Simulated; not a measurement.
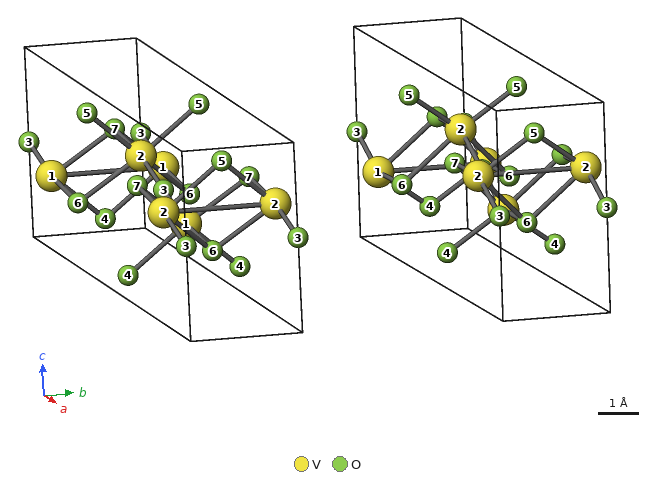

Two geometries of a crystal of V₂O₅ (built on the database_12 type) (coarse preliminary run), drawn at one scale. One is the start of a relaxation, the other its converged end. Style: ball-and-stick. Shown: the conventional cell (2 times the calculation's cell), slightly off an axis. Lengths and directions refer to the drawn axes.

All numbers below come from DFT r2SCAN, scalar-relativistic, plane waves, PAW. Settings: plane-wave cutoff 500 eV; k-point mesh 6 × 6 × 4; occupations gaussian; smearing width 0.1 eV; no spin polarisation; cell and atoms relaxed; force threshold 0.04 eV/Å; at most 70 steps.

Which of the two is the end point?

The right one is the relaxed one. Case: structure reported for this formula (C2/m, No. 12). After 11 accepted moves (12 points after the start) the energy has fallen by 242 meV per atom. Largest force component: 3.3 eV/Å at the start, 0.014 eV/Å at the end. The pressure goes from −24.70 to 0.19 GPa. At 1 point the geometry stayed and the basis and grid were re-selected for the new cell (energy shift of 0.3 meV per atom at most each time). The largest moves relative to the cell, 0.23 Å, are those of O4 and O5. O4 goes roughly along [1 0 3]. By element the largest moves are O 0.23 Å, V 0.18 Å. The volume changes by −2.4 %, with a 12.170 → 11.032 Å (−9.4 %), b 2.990 → 2.871 Å (−4.0 %), c 4.830 → 5.372 Å (+11.2 %), β 98.3° → 94.2°. Some distances before and after: V1–O6 2.055 → 1.828 Å, V1–O4 1.962 → 1.781 Å, V1–V1 2.990 → 2.871 Å, V1–V2 3.148 → 3.032 Å. Among the angles between lasting bonds that change: V2–O5–V2 99.3° → 107.4°, V1–O7–V1 96.0° → 88.9°. The space group stays C2/m (No. 12). Cost: 4.7 min on 1 thread of Arm Neoverse V2, with other jobs on the host, peak memory 0.62 GiB.

Limits of the set-up: without a dispersion correction the spacing of layers or molecules that only dispersion holds together is unreliable.
